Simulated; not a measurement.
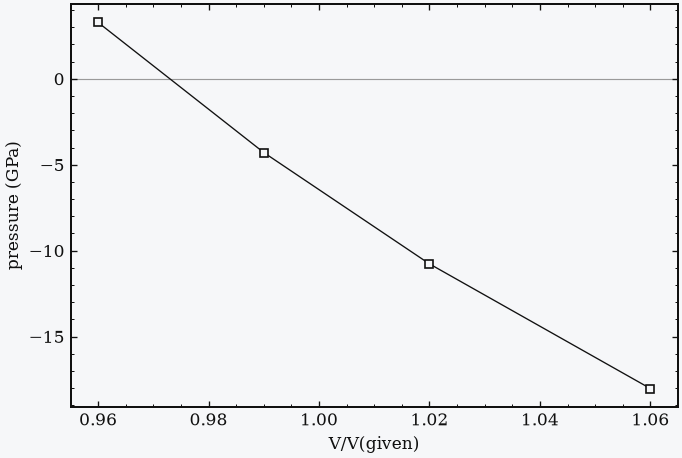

Plotted: pressure against V/V(given) for HfC, space group Fm-3m (No. 225).

Structure:
```
Hf C
1.0
     0.00000    2.32500    2.32500
     2.32500    0.00000    2.32500
     2.32500    2.32500    0.00000
Hf C
1 1
Cartesian
  2.3250 2.3250 2.3250
  0.0000 0.0000 0.0000
```

Method: periodic Kohn-Sham DFT of a crystal at fixed atoms, scaled to the stated factor times the given cell; pressure positive in compression. Level: PBEsol.

```tsv
setting	value
method	frozen-core PAW
relativity	scalar
k mesh	15×15×15
occupations	Fermi–Dirac
smearing width	0.05 eV
wave cutoff	420 eV
PAW set	soft_2
```

V(given) is 12.57 Å³/atom.

**What does the pressure do across the range?**

It falls from 3.3 GPa at V/V(given) 0.96 to −18.0 GPa at 1.06, and changes sign near 0.97.

Limits of the calculation: PAW files made with PBE; no spin-orbit coupling on heavy atoms.

Cost: 4 timed runs behind this (inputs of 2 atoms) needed 4.2 to 5.2 s of wall time each, on one thread of Arm Neoverse V2 or Intel Xeon Platinum 8488C (Sapphire Rapids). The hosts were shared, so the times are rough. The program was a development build.
